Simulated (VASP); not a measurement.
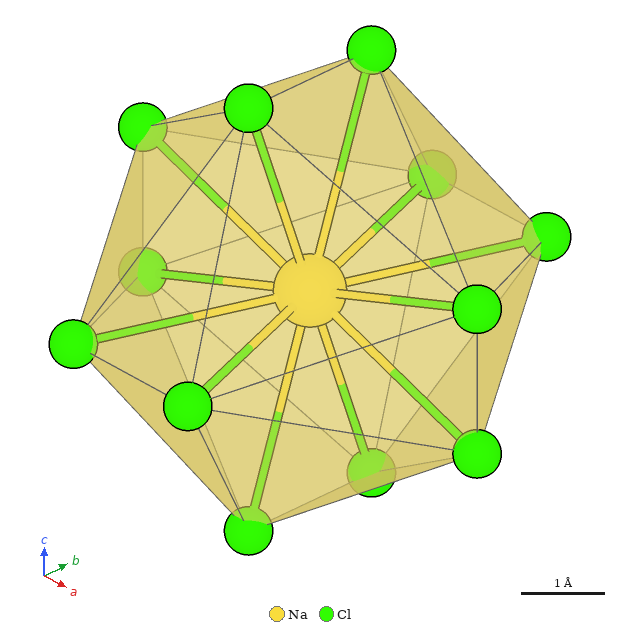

Coordination of Na in NaCl₇ (Pm-3). Shape measures S are computed against regular polyhedra or, for capped shapes, the nearer of the equal-edge and equal-bond forms. Origin: a cell listed in the Materials Project, as set up for an electronic-structure calculation.

Name the coordination polyhedron and say how regular it is.

Answer. NaCl12: a strongly distorted icosahedron (coordination number 12, S = 4.93; next best cuboctahedron, S = 7.5).

How long are the bonds?

Answer. 12 × Na–Cl 3.14 Å. The next neighbour, not counted, lies at 5.15 Å.

Timing: the PBE single point behind this (8 atoms in its input) needed 76 s (wall time) on one MPI rank of Intel Xeon Platinum 8488C (Sapphire Rapids). The command was `mpirun -np 1 vasp_std > vasp.out`. The host was shared with other jobs.
